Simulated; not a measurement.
A series of calculations on Ta2C

### Vibrations

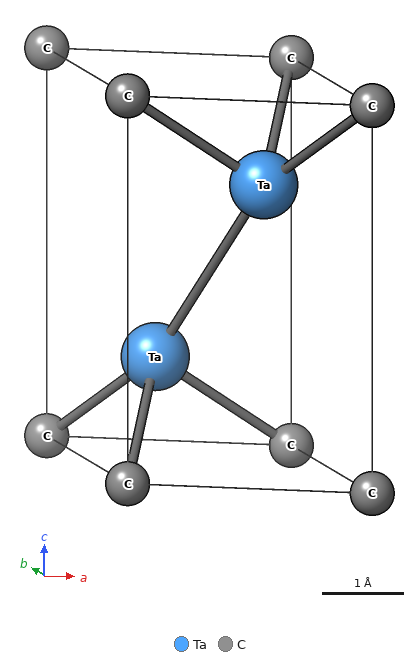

Normal modes of solid Ta2C at 0.98 times its rest volume, space group P-3m1 (No. 164), at the zone centre. A ball-and-stick model of the cell of the calculation, seen slightly off an axis.

Theory: DFT PBE, scalar-relativistic, plane waves, PAW. Settings: plane-wave cutoff 420 eV; k-point mesh 18 × 18 × 8; occupations fermi dirac; smearing width 0.15 eV; no spin polarisation.

The frequencies depend somewhat on the k-mesh and the smearing.

Give the spectrum at this point.

Answer. The calculation's cell holds 3 atoms, so there are 6 optical modes, in 4 levels. The optical modes span E_g + A₁g + A₂u + E_u. No level is unstable.

```csv
level,symmetry,frequency (cm⁻¹),activity
1,E_g,128,Raman-active
2,A₁g,219,Raman-active
3,A₂u,643,infrared-active
4,E_u,661,infrared-active
```

The crystal is a metal, so free carriers screen the infrared response.

The modes drawn as arrows (one member of each degenerate set):

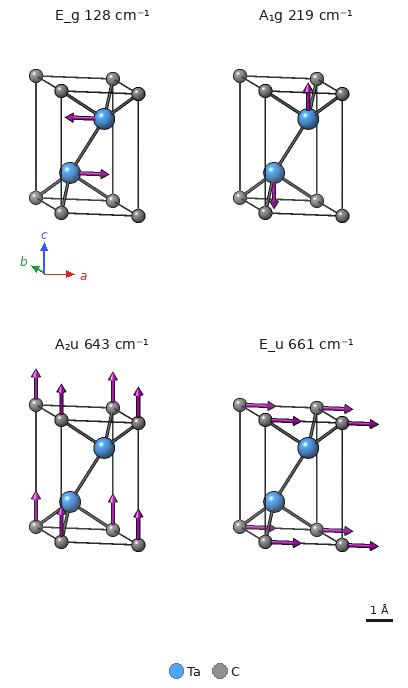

### Vibrations

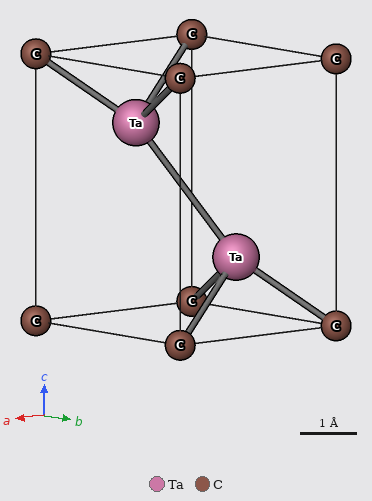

Lattice vibrations of a crystal of Ta$_{2}$C at 1.02 times its rest volume, at the zone centre. A ball-and-stick model of the cell of the calculation, seen from a free direction.

All numbers below come from DFT PBE, scalar-relativistic, plane waves, PAW. Settings: plane-wave cutoff 420 eV; k-point mesh 18 × 18 × 8; occupations fermi dirac; smearing width 0.15 eV; no spin polarisation.

The frequencies depend somewhat on the k-mesh and the smearing.

Q: List the optical modes.

A: The calculation's cell holds 3 atoms, so there are 6 optical modes, in 4 levels. The optical modes span E_g + A₁g + A₂u + E_u. No level is unstable.

```
level  symmetry  frequency (cm⁻¹)         activity
    1       E_g               120     Raman-active
    2       A₁g               205     Raman-active
    3       A₂u               608  infrared-active
    4       E_u               629  infrared-active
```

The crystal is a metal, so free carriers screen the infrared response.

The modes drawn as arrows (one member of each degenerate set):

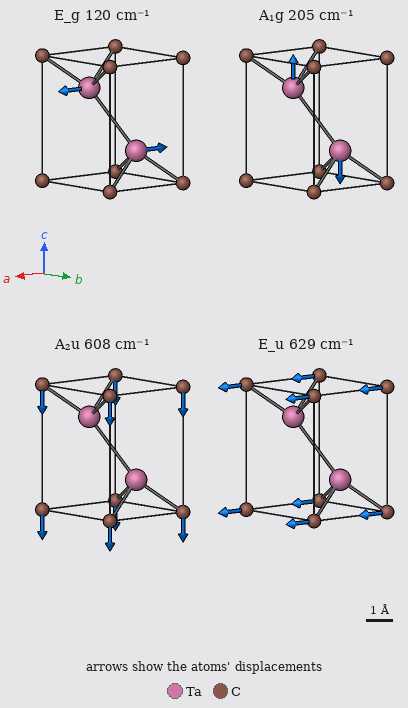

### One mode

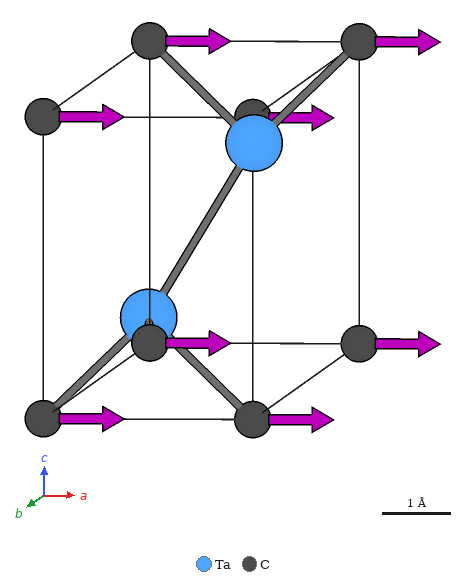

One vibrational mode of crystalline Ta₂C at the zone centre. The purple arrows give the relative displacements of the atoms. The picture is a ball-and-stick view of the cell of the calculation, seen from a free direction.

Method: DFT PBE, scalar-relativistic, plane waves, PAW. Set-up: plane-wave cutoff 420 eV; k-point mesh 18 × 18 × 8; occupations fermi dirac; smearing width 0.15 eV; no spin polarisation.

The frequencies depend somewhat on the k-mesh and the smearing.

Q: What mode is this, and where does it lie in the spectrum?

A: This is the E_u mode (doubly degenerate; one member of the set is drawn) at 645 cm⁻¹, the highest optical level, infrared-active by symmetry. The Ta atoms hardly move; the C sublattice moves as a whole against them, along a; the kinetic energy is shared as C 97 %, Ta 3 %. The crystal is a metal, so free carriers screen the infrared response.

### Softest mode

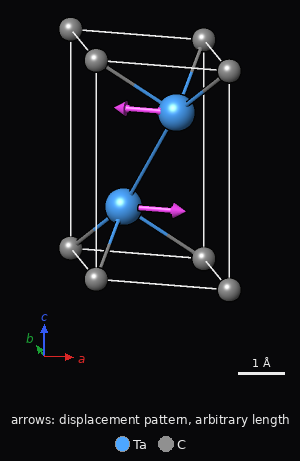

The lowest optical mode of a crystal of Ta2C relaxed at 3 GPa, space group P-3m1 (No. 164), at the zone centre. The pink arrows are the displacements of the atoms (eigenvector over the root of the mass), of arbitrary overall length and sign. The picture is a ball-and-stick view of the cell of the calculation, seen slightly off an axis.

Computed with DFT PBE, scalar-relativistic, plane waves, PAW. Set-up: plane-wave cutoff 420 eV; k-point mesh 18 × 18 × 8; occupations fermi dirac; smearing width 0.15 eV; target pressure 3 GPa; no spin polarisation.

The frequencies depend somewhat on the k-mesh and the smearing.

Question: Is this crystal at a minimum with respect to the drawn distortion?

Answer: Yes: this softest mode has a real frequency, and so have all others here. That speaks for this wave vector alone: the rest of the zone wasn't checked in this run. This is the E_g mode (doubly degenerate; one member of the set is drawn) at 126 cm⁻¹, the lowest optical level, Raman-active by symmetry. The C atoms stay at rest; all motion is along a; atoms of one kind move against one another, with no net shift of their sublattice.

Timing: 4 timed runs behind this (PBE phonon) needed 3.1 to 3.9 min of wall time each, on one thread of Intel Xeon Platinum 8488C (Sapphire Rapids). Launch command: `dft run input.yaml --threads 1 --pin off --max-ram 3072MiB --backend cpu --events-out ev --progress --plain --runs-dir out`. The hosts were shared, and the program was a development build.
